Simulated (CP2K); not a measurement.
## Geometry relaxation, with input and output: ZnSe (part 3 of 4)

Continued. System: ZnSe (F-43m, 2 atoms in the cell). Method: DFT, PBE, Gaussian and plane waves, basis SZV-MOLOPT-SR-GTH, GTH potentials (CP2K 2026.2); 5×5×5 k-mesh. The structure derives from an entry of the Crystallography Open Database. The geometry comes from this level: r2SCAN.

Geometry of the input (Å; fractional positions):
```
4.0057  0.0000  0.0000
2.0028  3.4690  0.0000
2.0028  1.1563  3.2706
Zn -0.0000  0.0000  0.0000
Se 0.2500  0.2500  0.2500
```

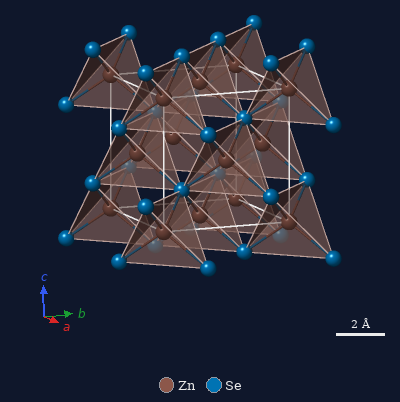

Fig. 1: The input geometry (polyhedral view of the cell 4 times as large as that of the calculation, set on its symmetry axes, seen slightly off an axis; polyhedra are completed across the faces of the cell).

### The program's output, continued
```
 Number of electrons:                                                         18
 Number of occupied orbitals:                                                  9
 Number of molecular orbitals:                                                13

 Number of orbital functions:                                                 13
 Number of independent orbital functions:                                     13

 SCF WAVEFUNCTION OPTIMIZATION

  ------------------------------------------------------------------------------
     1 Broy./Diag. 0.30E+00    0.3     1.57821380       -69.9894793004 -7.00E+01
     2 Broy./Diag. 0.30E+00    0.5     0.05195852       -70.0342565211 -4.48E-02
     3 Broy./Diag. 0.30E+00    0.5     0.06831607       -70.0311655963  3.09E-03
     4 Broy./Diag. 0.30E+00    0.5     0.00652356       -70.0088783656  2.23E-02
     5 Broy./Diag. 0.30E+00    0.5     0.00212834       -69.9903612295  1.85E-02
     6 Broy./Diag. 0.30E+00    0.5     0.00019223       -69.9916843423 -1.32E-03
     7 Broy./Diag. 0.30E+00    0.5     0.00004964       -69.9915653191  1.19E-04
     8 Broy./Diag. 0.30E+00    0.5     0.00000544       -69.9915919630 -2.66E-05
     9 Broy./Diag. 0.30E+00    0.5     0.00000005       -69.9915838702  8.09E-06

  *** SCF run converged in     9 steps ***

  Electronic density on regular grids:        -17.9999999344        0.0000000656
  Core density on regular grids:               17.9999999977       -0.0000000023
  Total charge density on r-space grids:        0.0000000633
  Total charge density g-space grids:           0.0000000633

  Overlap energy of the core charge distribution:               0.00000000234604
  Self energy of the core charge distribution:                -99.56286768489818
  Core Hamiltonian energy:                                     30.10541821215312
  Hartree energy:                                              10.58873180538999
  Exchange-correlation energy:                                -11.12286620523744
  Electronic entropic energy:                                  -0.00000000000000
  Fermi energy:                                                 0.11765810718398

  Total energy:                                               -69.99158387024646
  Total energy (extrapolated to T->0):                        -69.99158387024646

 ENERGY| Total FORCE_EVAL ( QS ) energy [hartree]            -69.991587243444101

 FORCES| Atomic forces [hartree/bohr]
 FORCES|   Atom     x               y               z               |f|
 FORCES|      1 -1.91136311E-03 -1.42454455E-03 -1.02450149E-03   2.59465594E-03
 FORCES|      2  1.93539586E-03  1.43923130E-03  1.03502863E-03   2.62458152E-03
 FORCES| Sum     2.40327501E-05  1.46867539E-05  1.05271430E-05
 FORCES| Total atomic force                                       3.00681651E-05

 STRESS| Analytical stress tensor [bar]
 STRESS|                        x                   y                   z
 STRESS|      x        9.01525266793E+03   7.86394903994E+03   5.62326927242E+03
 STRESS|      y        7.86394903994E+03  -1.65719836397E+03   4.86565498260E+03
 STRESS|      z        5.62326927242E+03   4.86565498260E+03  -5.04935405013E+03
 STRESS| 1/3 Trace                                             7.69566751278E+02
 STRESS| Determinant                                           6.56997576977E+11

 STRESS| Eigenvectors and eigenvalues of the analytical stress tensor [bar]
 STRESS|                        1                   2                   3
 STRESS| Eigenvalues  -8.50617405582E+03  -4.91138578237E+03   1.57262600920E+04
 STRESS|      x          -0.003517466332     -0.570235276037      0.821473893312
 STRESS|      y          -0.576459181253      0.672405984957      0.464289784234
 STRESS|      z           0.817118375623      0.471913044275      0.331082525759

 SPGR STRESS| Symmetrized stress tensor [GPa]
 SPGR STRESS|                        x                   y                   z
 SPGR STRESS|      x        9.51960452186E-02  -1.24392334021E-03  -8.89543132723E-04
 SPGR STRESS|      y       -1.24392334021E-03   9.66225995554E-02  -1.02776214036E-03
 SPGR STRESS|      z       -8.89543132723E-04  -1.02776214036E-03   9.73358474847E-02
 SPGR STRESS| 1/3 Trace                                             9.63848307529E-02
 SPGR STRESS| Determinant                                           8.94973924783E-04

 SPGR STRESS| Eigenvectors and eigenvalues of the symmetrized stress tensor [GPa]
 SPGR STRESS|                        1                   2                   3
 SPGR STRESS| Eigenvalues   9.39754211096E-02   9.71119634926E-02   9.80671076566E-02
 SPGR STRESS|      x           0.781561862387     -0.623824417310     -0.002037554970
 SPGR STRESS|      y           0.507892776503      0.638205995556     -0.578565497427
 SPGR STRESS|      z           0.362223664106      0.451149868231      0.815633381831

 OPT| **************************************************************************
 OPT| Step number                                                              3
 OPT| Optimization method                                                   BFGS
 OPT| Total energy [hartree]                                      -69.9915872434
 OPT| Internal pressure [bar]                                     963.8483075291
 OPT| Effective energy change [hartree]                            -0.0000075907
 OPT| Predicted energy change [hartree]                            -0.0000418355
 OPT| Scaling factor                                                0.0000000000
 OPT| Step size                                                     0.0261923826
 OPT| Trust radius                                                  0.4724315332
 OPT| Decrease in energy                                                     YES
 OPT| Used time [s]                                                        5.014
 OPT|
 OPT| Maximum step size                                             0.0261923826
 OPT| Convergence limit for maximum step size                       0.0030000000
 OPT| Maximum step size is converged                                          NO
 OPT|
 OPT| RMS step size                                                 0.0120872462
 OPT| Convergence limit for RMS step size                           0.0015000000
 OPT| RMS step size is converged                                              NO
 OPT|
 OPT| Maximum gradient                                              0.0001731480
 OPT| Convergence limit for maximum gradient                        0.0003000000
 OPT| Maximum gradient is converged                                          YES
 OPT|
 OPT| RMS gradient                                                  0.0000799090
 OPT| Convergence limit for RMS gradient                            0.0003000000
 OPT| RMS gradient is converged                                              YES
 OPT|
 OPT| Pressure deviation [bar]                                    963.8483075291
 OPT| Pressure tolerance [bar]                                    300.0000000000
 OPT| Pressure is converged                                                   NO
 OPT| **************************************************************************
 OPT| Estimated peak process memory after this step [MiB]                    245

 --------------------------
 OPTIMIZATION STEP:      4
 --------------------------

 CELL| Volume [angstrom^3]:                                            49.680014
 CELL| Vector a [angstrom]:       4.100     0.000     0.000   |a| =     4.100145
 CELL| Vector b [angstrom]:       2.003     3.578     0.000   |b| =     4.100480
 CELL| Vector c [angstrom]:       2.003     1.156     3.386   |c| =     4.100643
 CELL| Angle (b,c), alpha [degree]:                                    61.013819
 CELL| Angle (a,c), beta  [degree]:                                    60.764271
 CELL| Angle (a,b), gamma [degree]:                                    60.762997
 CELL| Numerically orthorhombic:                                              NO
 CELL| Periodicity                                                           XYZ

 Extrapolation method: initial_guess

 Number of electrons:                                                         18
 Number of occupied orbitals:                                                  9
 Number of molecular orbitals:                                                13

 Number of orbital functions:                                                 13
 Number of independent orbital functions:                                     13

 SCF WAVEFUNCTION OPTIMIZATION

  ------------------------------------------------------------------------------
     1 Broy./Diag. 0.30E+00    0.3     1.57798499       -69.9888174557 -7.00E+01
     2 Broy./Diag. 0.30E+00    0.5     0.05216642       -70.0342767730 -4.55E-02
     3 Broy./Diag. 0.30E+00    0.5     0.06851311       -70.0313069779  2.97E-03
     4 Broy./Diag. 0.30E+00    0.5     0.00654778       -70.0089064017  2.24E-02
     5 Broy./Diag. 0.30E+00    0.5     0.00214988       -69.9903454388  1.86E-02
     6 Broy./Diag. 0.30E+00    0.5     0.00019327       -69.9916796035 -1.33E-03
     7 Broy./Diag. 0.30E+00    0.5     0.00005048       -69.9915577121  1.22E-04
     8 Broy./Diag. 0.30E+00    0.5     0.00000541       -69.9915860859 -2.84E-05
     9 Broy./Diag. 0.30E+00    0.5     0.00000005       -69.9915780911  7.99E-06

  *** SCF run converged in     9 steps ***

  Electronic density on regular grids:        -17.9999999337        0.0000000663
  Core density on regular grids:               17.9999999977       -0.0000000023
  Total charge density on r-space grids:        0.0000000640
  Total charge density g-space grids:           0.0000000640

  Overlap energy of the core charge distribution:               0.00000000229197
  Self energy of the core charge distribution:                -99.56286768489818
  Core Hamiltonian energy:                                     30.10392608416531
  Hartree energy:                                              10.58956020279080
  Exchange-correlation energy:                                -11.12219669543078
  Electronic entropic energy:                                  -0.00000000000000
  Fermi energy:                                                 0.11703756373020

  Total energy:                                               -69.99157809108088
  Total energy (extrapolated to T->0):                        -69.99157809108088

 ENERGY| Total FORCE_EVAL ( QS ) energy [hartree]            -69.991581429710436

 FORCES| Atomic forces [hartree/bohr]
 FORCES|   Atom     x               y               z               |f|
 FORCES|      1 -1.93213781E-03 -1.43883363E-03 -1.03502682E-03   2.62196096E-03
 FORCES|      2  1.95689662E-03  1.45397875E-03  1.04588568E-03   2.65280520E-03
 FORCES| Sum     2.47588070E-05  1.51451151E-05  1.08588604E-05
 FORCES| Total atomic force                                       3.09885122E-05

 STRESS| Analytical stress tensor [bar]
 STRESS|                        x                   y                   z
 STRESS|      x        8.16820988188E+03   7.96991618176E+03   5.70069240821E+03
 STRESS|      y        7.96991618176E+03  -2.63416875105E+03   4.93437322276E+03
 STRESS|      z        5.70069240821E+03   4.93437322276E+03  -6.07148912765E+03
 STRESS| 1/3 Trace                                            -1.79149332275E+02
 STRESS| Determinant                                           8.51397263436E+11

 STRESS| Eigenvectors and eigenvalues of the analytical stress tensor [bar]
 STRESS|                        1                   2                   3
 STRESS| Eigenvalues  -9.57805144252E+03  -5.93548966521E+03   1.49760931109E+04
 STRESS|      x          -0.003535950482     -0.570561947545      0.821246954982
 STRESS|      y          -0.576547473409      0.672176328949      0.464512641061
 STRESS|      z           0.817056000504      0.471845363243      0.331332831495

 SPGR STRESS| Symmetrized stress tensor [GPa]
 SPGR STRESS|                        x                   y                   z
 SPGR STRESS|      x        2.09156017348E-03  -2.78549135048E-05  -1.99236339120E-05
 SPGR STRESS|      y       -2.78549135047E-05   2.12350055904E-03  -2.30196461210E-05
 SPGR STRESS|      z       -1.99236339120E-05  -2.30196461210E-05   2.13947007272E-03
 SPGR STRESS| 1/3 Trace                                             2.11817693508E-03
 SPGR STRESS| Determinant                                           9.49866803889E-09

 SPGR STRESS| Eigenvectors and eigenvalues of the symmetrized stress tensor [GPa]
 SPGR STRESS|                        1                   2                   3
 SPGR STRESS| Eigenvalues   2.06422077369E-03   2.13445939386E-03   2.15585063770E-03
 SPGR STRESS|      x           0.781514754085     -0.623883301670     -0.002077268470
 SPGR STRESS|      y           0.507912996013      0.638169640708     -0.578587848265
 SPGR STRESS|      z           0.362296946755      0.451119868301      0.815617426736

 OPT| **************************************************************************
 OPT| Step number                                                              4
 OPT| Optimization method                                                   BFGS
 OPT| Total energy [hartree]                                      -69.9915814297
 OPT| Internal pressure [bar]                                      21.1817693508
 OPT| Effective energy change [hartree]                             0.0000058137
 OPT| Predicted energy change [hartree]                            -0.0000009318
 OPT| Scaling factor                                                0.0000000000
 OPT| Step size                                                     0.0042115209
 OPT| Trust radius                                                  0.4724315332
 OPT| Decrease in energy                                                      NO
 OPT| Used time [s]                                                        5.038
 OPT|
 OPT| Maximum step size                                             0.0042115209
 OPT| Convergence limit for maximum step size                       0.0030000000
 OPT| Maximum step size is converged                                          NO
 OPT|
 OPT| RMS step size                                                 0.0019435306
 OPT| Convergence limit for RMS step size                           0.0015000000
 OPT| RMS step size is converged                                              NO
 OPT|
 OPT| Maximum gradient                                              0.0000038098
 OPT| Convergence limit for maximum gradient                        0.0003000000
 OPT| Maximum gradient is converged                                          YES
 OPT|
 OPT| RMS gradient                                                  0.0000017582
 OPT| Convergence limit for RMS gradient                            0.0003000000
 OPT| RMS gradient is converged                                              YES
 OPT|
 OPT| Pressure deviation [bar]                                     21.1817693508
 OPT| Pressure tolerance [bar]                                    300.0000000000
 OPT| Pressure is converged                                                  YES
 OPT| **************************************************************************
 OPT| Estimated peak process memory after this step [MiB]                    249

 --------------------------
 OPTIMIZATION STEP:      5
 --------------------------

 CELL| Volume [angstrom^3]:                                            49.681902
 CELL| Vector a [angstrom]:       4.100     0.000     0.000   |a| =     4.100186
 CELL| Vector b [angstrom]:       2.003     3.578     0.000   |b| =     4.100521
 CELL| Vector c [angstrom]:       2.003     1.156     3.386   |c| =     4.100684
 CELL| Angle (b,c), alpha [degree]:                                    61.014247
 CELL| Angle (a,c), beta  [degree]:                                    60.764595
 CELL| Angle (a,b), gamma [degree]:                                    60.763320
 CELL| Numerically orthorhombic:                                              NO
 CELL| Periodicity                                                           XYZ

 Extrapolation method: initial_guess

 Number of electrons:                                                         18
 Number of occupied orbitals:                                                  9
 Number of molecular orbitals:                                                13

 Number of orbital functions:                                                 13
 Number of independent orbital functions:                                     13

 SCF WAVEFUNCTION OPTIMIZATION
```

Time and hardware: the PBE relaxation behind this (2 atoms in its input) needed 36 s of wall time on 2 threads of Arm Neoverse N1. The command was `cp2k.psmp -i run.inp`. The host was shared with other jobs, which can slow a run.
